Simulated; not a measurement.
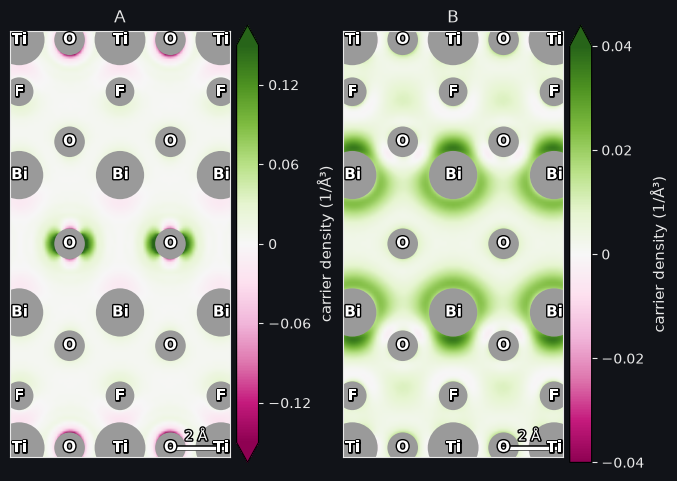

TiBi$_{2}$O$_{4}$F$_{2}$, doped once with holes and once with electrons (0.5 e in the calculation's cell of 9 atoms, uniform background, atoms fixed). Each panel shows the carrier's density (positive where it sits) on the (010) plane of the conventional cell; grey discs cover the cores. Cores are masked to 1.0 Å (Ti), 0.9 Å (Bi), 0.6 Å (O) and 0.6 Å (F).

Space group I4/mmm. Effective Hubbard U: 4.0 eV on Ti d. The cell comes from a database of computed structures, not from a measurement.

These are results of DFT PBE+U, scalar-relativistic, plane waves, PAW, not measurements.

### Tell the hole from the electron.

A is the hole: outside the cores it is densest at the edge of the masked core of O; it divides as O about 65 %, Bi about 15 %, F about 10 % and Ti little. B is the electron: outside the cores it is densest 1.1 Å from a bismuth nucleus; it divides as Bi about 50 %, O about 30 %, F about 15 % and Ti little. Shares are sums over atomic cells sized by the Bader volumes, which fill under 10 % (Ti), 30 % (Bi), 45 % (O) and 20 % (F) of the cell, so only an excess over these marks a preference; they are shares of the net change, screening included, and the band-edge orbitals themselves can be more concentrated.

Cost: 3 timed runs behind this (inputs of 9 atoms) needed 78 to 80 s of wall time each, on 2 threads of Arm Neoverse N1. Launch command: `dft run input.yaml --threads 2 --pin off --max-ram 4096MiB --backend cpu --events-out ev --progress --plain --runs-dir out`. The hosts were shared, so the times are rough. The program was a development build.
